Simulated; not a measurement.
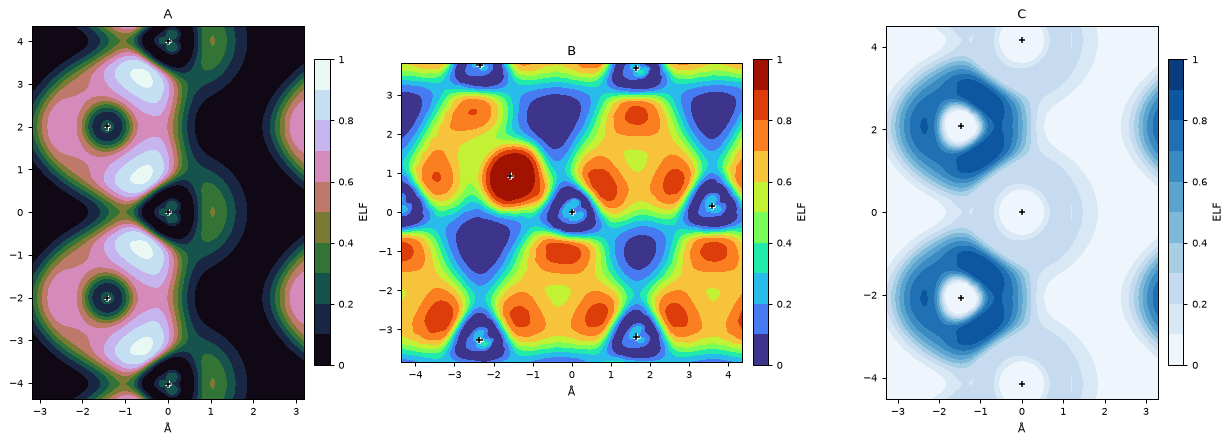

The ELF of 3 systems, each on a plane through atoms (crosses mark nuclei in the plane).

All numbers below come from DFT PBEsol, scalar-relativistic, plane waves, PAW.

System 1: AlAs, the (101) plane of the conventional cell. Space group F-43m; a cell that goes back to a database of computed crystals (as listed there, or changed since), not necessarily the ambient phase.

System 2: Al8As8H (cell charge +1, with a compensating background) (cell with a defect), the (100) plane of the calculation cell. 

```yaml
crystal:
  lattice:
    - [0.00000, 5.67580, -5.67580]
    - [5.67580, 5.67580, 0.00000]
    - [5.67580, 0.00000, -5.67580]
  atoms:
    - { symbol: Al, position: [0.49376, 0.00268, 0.50007] }
    - { symbol: Al, position: [0.49416, 0.51874, 0.49394] }
    - { symbol: Al, position: [0.96953, 0.05141, 0.48970] }
    - { symbol: Al, position: [0.98497, 0.48235, 0.50668] }
    - { symbol: Al, position: [0.49423, 0.00218, 0.00394] }
    - { symbol: Al, position: [0.48729, 0.49998, 0.00667] }
    - { symbol: Al, position: [0.98245, 0.98852, 0.01451] }
    - { symbol: Al, position: [0.98554, 0.48107, 0.02674] }
    - { symbol: As, position: [0.12049, 0.10827, 0.13093] }
    - { symbol: As, position: [0.11396, 0.61564, 0.13521] }
    - { symbol: As, position: [0.61283, 0.12817, 0.12970] }
    - { symbol: As, position: [0.61452, 0.62981, 0.12341] }
    - { symbol: As, position: [0.11999, 0.10953, 0.64026] }
    - { symbol: As, position: [0.12137, 0.57275, 0.65326] }
    - { symbol: As, position: [0.59920, 0.14314, 0.62906] }
    - { symbol: As, position: [0.61405, 0.63042, 0.63284] }
    - { symbol: H, position: [0.95653, 0.79125, 0.62889] }
```

System 3: InP, the (110) plane of the conventional cell. Space group F-43m.

```
In P
1.0
     5.87818    0.00000    0.00000
     0.00000    0.00000    5.87818
     0.00000   -5.87818    0.00000
In P
4 4
Cartesian
  2.9391 0.0000 2.9391
  0.0000 -2.9391 2.9391
  0.0000 0.0000 0.0000
  2.9391 -2.9391 0.0000
  4.4086 -1.4695 4.4086
  1.4695 -4.4086 4.4086
  1.4695 -1.4695 1.4695
  4.4086 -4.4086 1.4695
```

### Which map belongs to which system?

Panel A is system 1, AlAs: the plane holds Al and As. Al–As (2.46 Å): the ELF peaks at about 0.90 between the atoms, as expected for a covalent bond. Panel B is system 2, Al8As8H: the plane holds Al and H. Al–H (1.84 Å): the ELF climbs to about 1 towards the hydrogen. Panel C is system 3, InP: the plane holds In and P. In–P (2.55 Å): the ELF peaks at about 0.90 in the valence shell of P, 0.8 Å from its nucleus, and is about 0.55 at the midpoint.

Wall time of the runs: PBEsol cell relaxation (2 runs, 2 atoms), 1.1 to 15 s each on 1 to 4 threads; PBEsol relaxation (17 atoms), 46 s on 4 threads. They ran on various Arm Neoverse and Intel Xeon processors. Launch command of the longest: `dft run input.yaml --threads 4 --pin off --max-ram 8192MiB --backend cpu --events-out ev --progress --plain --runs-dir out`. Each time covers all that its run computed. The hosts were shared with other jobs. The program was a development build.
